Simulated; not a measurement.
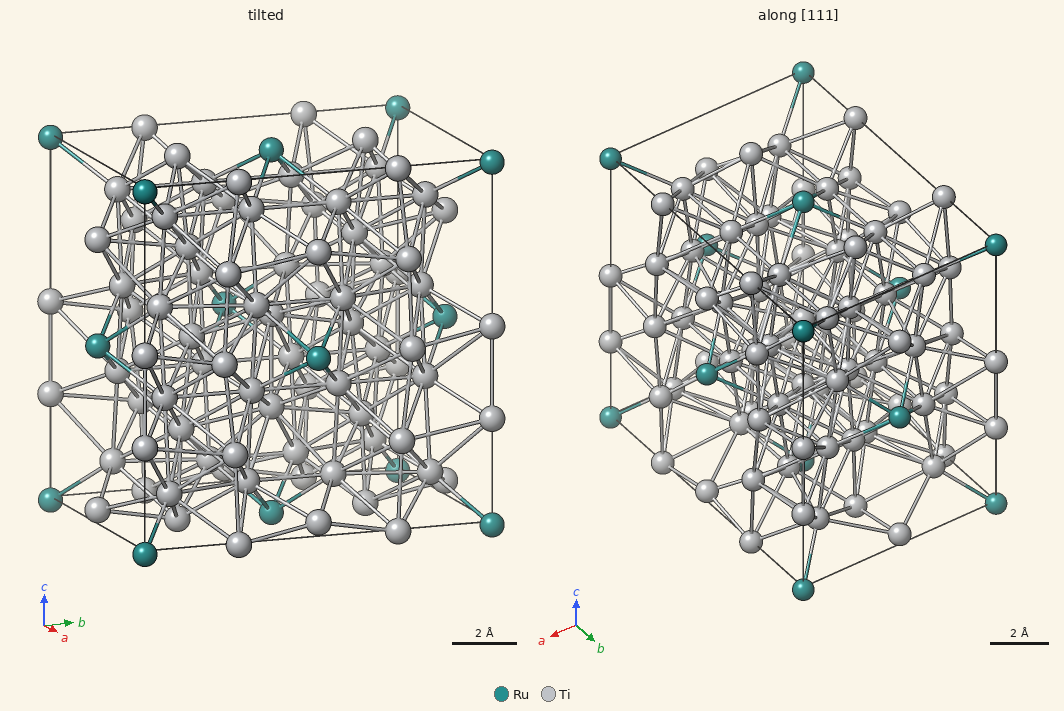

Structure drawing (ball-and-stick), viewed slightly off an axis and along [111]. The lines enclose the conventional unit cell; boundary atoms appear with their images.

- It has the composition Ti14Ru.
- It belongs to space group Fmm2 (No. 42) and has a face-centred orthorhombic lattice.
- The cell comprises 4 formula units: 56 Ti, 4 Ru.
- Counting contacts within bonding distance, the coordination numbers are Ti 11 and Ru 8. Some metal-metal contacts may not be counted.

It goes back to a structure as deposited in the Crystallography Open Database, repeated into a supercell with a point defect put in. Earlier steps of the study, as a rule a relaxation of our own, may have changed the cell and positions, so they can lie some per cent off the listed ones. The program was used for an electronic-structure calculation on it.

Timing: a run of the PBE path search behind this (15 atoms in its input) took 28 min of wall time on 4 threads of Arm Neoverse V1, with a peak memory of 4.1 GiB. The host was shared, so the time is rough. The program was a development build.
